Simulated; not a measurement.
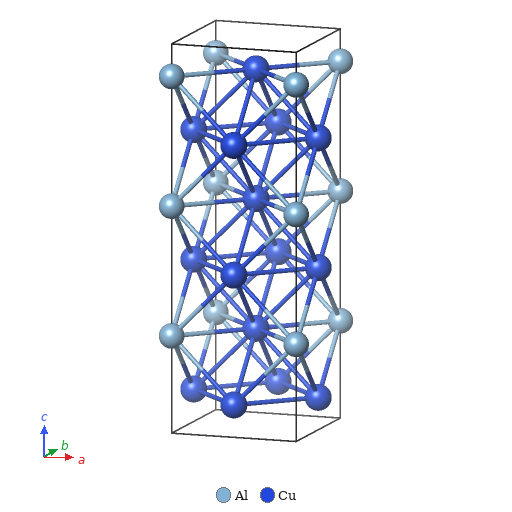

System: AlCu₃, space group Pm-3m (No. 221). The picture shows the cell.

The given structure:
```
CELL_PARAMETERS angstrom
0.00000 -3.64182 0.00000
0.00000 0.00000 -3.64182
10.92545 0.00000 0.00000
ATOMIC_POSITIONS crystal
Al 0.00000 0.00000 0.91665
Al 0.00000 0.00000 0.24998
Al 0.00000 0.00000 0.58332
Cu 0.50000 0.00000 0.08332
Cu 0.50000 0.00000 0.41665
Cu 0.50000 0.00000 0.74998
Cu 0.00000 0.50000 0.08332
Cu 0.00000 0.50000 0.41665
Cu 0.00000 0.50000 0.74998
Cu 0.50000 0.50000 0.24998
Cu 0.50000 0.50000 0.58332
Cu 0.50000 0.50000 0.91665
```

Computed with an electronic-structure code: rigid opening of a crystal across a plane by lengthening cell vector c along the normal, one cut a cell, unrelaxed, by plane-wave density functional theory with PAW datasets, free energies less that of the undisturbed cell; scalar-relativistic. Level: r2SCAN, no spin polarisation.

- wave cutoff: 500 eV
- k mesh: 13×13×5
- occupations: Gaussian
- smearing width: 0.15 eV
- k shift: (0, 0, 0) (mesh steps)
- start: relaxed
- height of the cut: 0 (fraction of cell vector c)

What does the calculation give for the separation energy and traction against opening? The opening takes the values 0.0, 0.5, 1.0, 3.0 Å.

The separation energy rises from 0.0 mJ/m² at opening 0.0 Å to 3409.1 mJ/m² at 3.0 Å. The traction goes from −0.12 GPa at opening 0.0 Å to 1.86 GPa at 3.0 Å, not monotonically, with a high of 22.26 GPa at 0.5 Å.

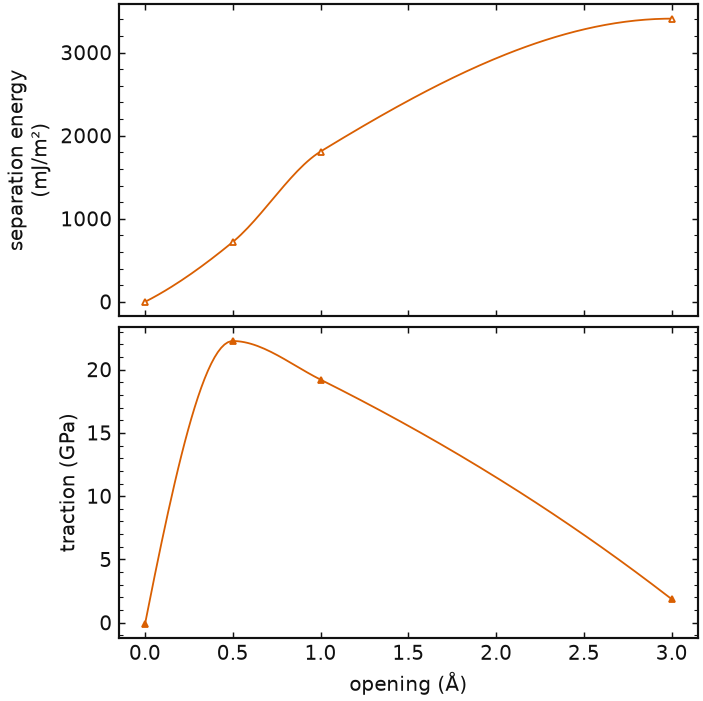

Cost: 4 of the runs behind this (r2SCAN single point; inputs of 12 atoms) took 2.6 to 5.9 min of wall time each, on 2 threads of Intel Xeon at 2.5 GHz (Skylake/Cascade Lake). Launch command: `dft run input.yaml --threads 2 --pin off --max-ram 5120MiB --backend cpu --events-out ev --progress --plain --runs-dir out`. The hosts were shared with other jobs. The program was a development build.
